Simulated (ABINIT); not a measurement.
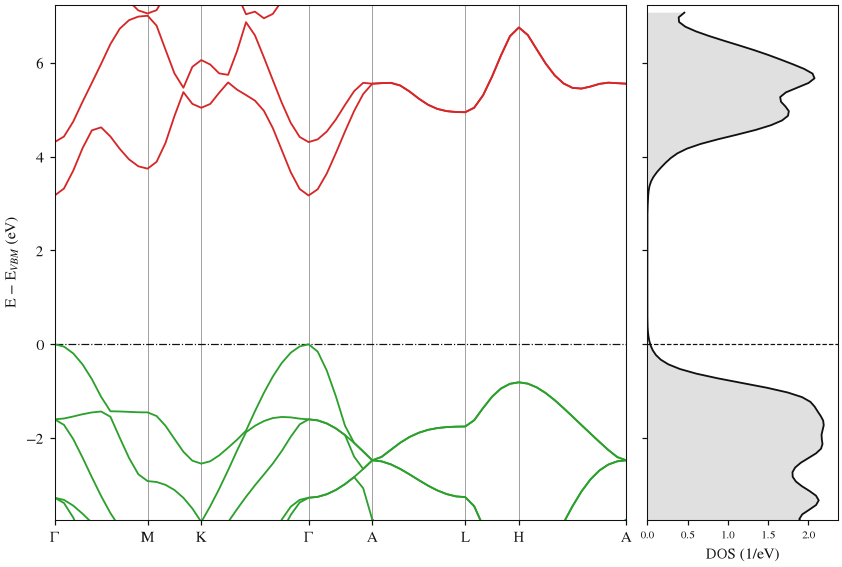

Band structure and density of states. Energies are counted from the top of the valence band. The path runs straight from each named point to the next. The DOS curve is built from the levels of the k mesh with Gaussians 0.55 eV wide, which also blur the band edges; ripples of that width can come from the mesh.

Input of the run:

```
# Datasets: ground state, then fixed potential
ndtset 2

# Pseudopotentials
pp_dirpath "./"
pseudos "Al.GGA_PBE-JTH.xml, N.GGA_PBE-JTH.xml"

# Structure
acell 3.3121157418 3.3121157418 4.187563 Angstrom
rprim
     1.0000000000     0.0000000000     0.0000000000
    -0.5000000000     0.8660254038     0.0000000000
     0.0000000000     0.0000000000     1.0000000000
ntypat 2
znucl 13 7
natom 4
typat 1 1 2 2
xred
     0.6666666667     0.3333333333     0.2500000000
     0.3333333333     0.6666666667     0.7500000000
     0.6666666667     0.3333333333     0.7500000000
     0.3333333333     0.6666666667     0.2500000000

# Plane-wave basis
ecut 26.0
pawecutdg 48.0
pawxcdev 0

# Exchange and correlation
ixc -116133

# Bands and occupations
occopt 3
tsmear 0.05 eV

# SCF cycle
nstep 100

# Output
iomode 3
prtwf 0
prteig 0
prtebands 0
enunit 1
prtden1 1

# Dataset 1
kptopt1 1
ngkpt1 9 9 7
nshiftk1 1
shiftk1 0.0 0.0 0.0
nband1 12
tolvrs1 1.0e-9

# Dataset 2: bands along G-M-K-G-A-L-H-A
iscf2 -2
getden2 1
nband2 18
nbdbuf2 4
tolwfr2 1.0e-11
kptopt2 -7
ndivsm2 6
prteig2 1
prtvol2 -3
kptbounds2
     0.0000000000     0.0000000000     0.0000000000
     0.5000000000     0.0000000000     0.0000000000
     0.3333333333     0.3333333333     0.0000000000
     0.0000000000     0.0000000000     0.0000000000
     0.0000000000     0.0000000000     0.5000000000
     0.5000000000     0.0000000000     0.5000000000
     0.3333333333     0.3333333333     0.5000000000
     0.0000000000     0.0000000000     0.5000000000
```

System: AlN, space group P6_3/mmc, 4 atoms in the cell.

ABINIT; PBEsol, JTH PAW PBE v2.0, no spin polarisation, no spin-orbit coupling, 9×9×7 k mesh, 707 eV cutoff, Fermi-Dirac smearing of 0.05 eV.

Q: Read off the fundamental gap and say whether it is direct.

A: The material is gapped. The gap along this path is 3.17 eV and direct: both edges lie at Γ.

Q: How many bands meet at the valence-band top?

A: The top valence level at Γ is a single band, not degenerate (spin aside).

Q: What are the direct gaps at H, M and K?

A: The direct gaps are 7.57 eV at H, 5.20 eV at M and 7.59 eV at K.

Q: How much do the top valence band and the lowest conduction band disperse along the path?

A: The top valence band spans 2.5 eV and the lowest conduction band 3.6 eV.

The PAW data sets were made with another functional. LDA, GGA and most meta-GGA functionals understate gaps. The usual form of AlN is wurtzite.

Time and hardware: the PBEsol band structure behind this (4 atoms in its input) took 58 s on one thread of Arm Neoverse V1. The command was `abinit run.abi > log 2>&1`. The host was shared with other jobs.
